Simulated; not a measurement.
```cif
data_structure
_symmetry_space_group_name_H-M 'P 1'
_symmetry_Int_Tables_number 1
_cell_length_a 5.1589
_cell_length_b 5.1589
_cell_length_c 12.6367
_cell_angle_alpha 90.000
_cell_angle_beta 90.000
_cell_angle_gamma 60.000
_cell_volume 291.26
loop_
_atom_site_label
_atom_site_type_symbol
_atom_site_fract_x
_atom_site_fract_y
_atom_site_fract_z
_atom_site_occupancy
Ga1 Ga 0.00000 0.00000 0.00000 1
Ga2 Ga 0.33333 0.33333 0.66667 1
Ga3 Ga 0.66667 0.66667 0.33333 1
Sb1 Sb 0.66667 0.66667 0.58333 1
Sb2 Sb 0.00000 0.00000 0.25000 1
Sb3 Sb 0.33333 0.33333 0.91667 1
Sb4 Sb 0.66667 0.66667 0.08333 1
Sb5 Sb 0.00000 0.00000 0.75000 1
Sb6 Sb 0.33333 0.33333 0.41667 1
Sb7 Sb 0.66667 0.66667 0.83333 1
Sb8 Sb 0.00000 0.00000 0.50000 1
Sb9 Sb 0.33333 0.33333 0.16667 1
```

Space group Fm-3m; a cell that goes back to a database of computed crystals (as listed there, or changed since), not necessarily the ambient phase.

Computed with DFT PBE+D3(BJ), scalar-relativistic, plane waves, PAW.

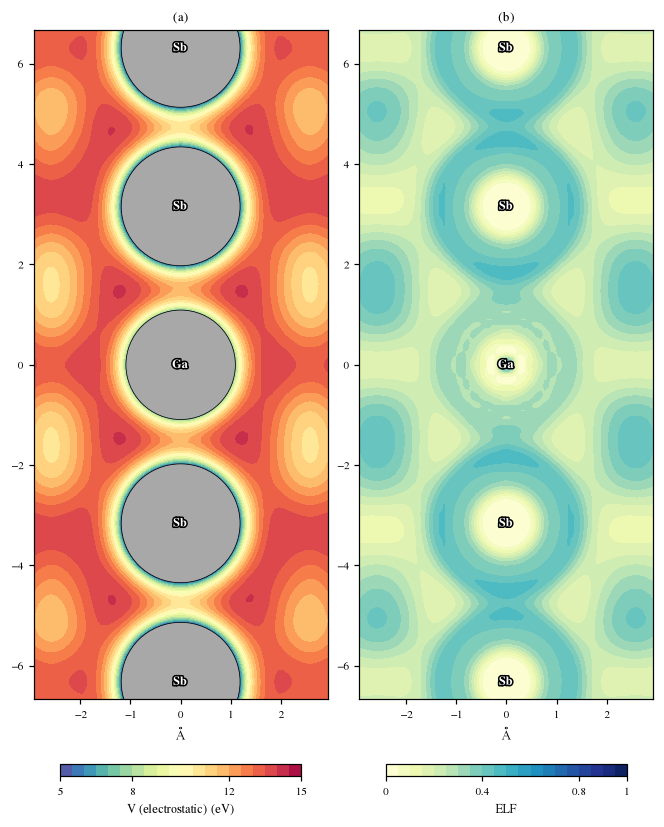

GaSb₃. (a) electrostatic potential (local pseudopotential plus Hartree) felt by an electron; (b) electron localisation function on the (100) plane of the calculation cell. Grey discs cover the atomic cores in the potential map.

Core electrons are frozen (PAW), and the valence fields are smoothed inside the atomic spheres.

Question: What do the fields say about this system?

Answer:
- The section cuts through Ga and Sb sites.
- Ga–Sb (3.16 Å): the ELF is about 0.40 at the midpoint (no localised pair shows between them).
- Sb–Sb (3.16 Å): the ELF is about 0.45 at the midpoint.
- The features right at Ga lie inside the PAW spheres, where the map follows smoothed inner orbitals and isn't to be read closely.
- Outside the cores the potential energy rises away from the atoms and is highest about 1.9 Å from the nearest atoms; its zero is arbitrary.

A run of the PBE+D3(BJ) single point behind this (12 atoms in its input) took 77 s of wall time on 2 threads of Arm Neoverse V1, with a peak memory of 1.4 GiB. Command: `dft run input.yaml --threads 2 --pin off --max-ram 5120MiB --backend cpu --events-out ev --progress --plain --runs-dir out`. The host was shared with other jobs. The program was a development build.
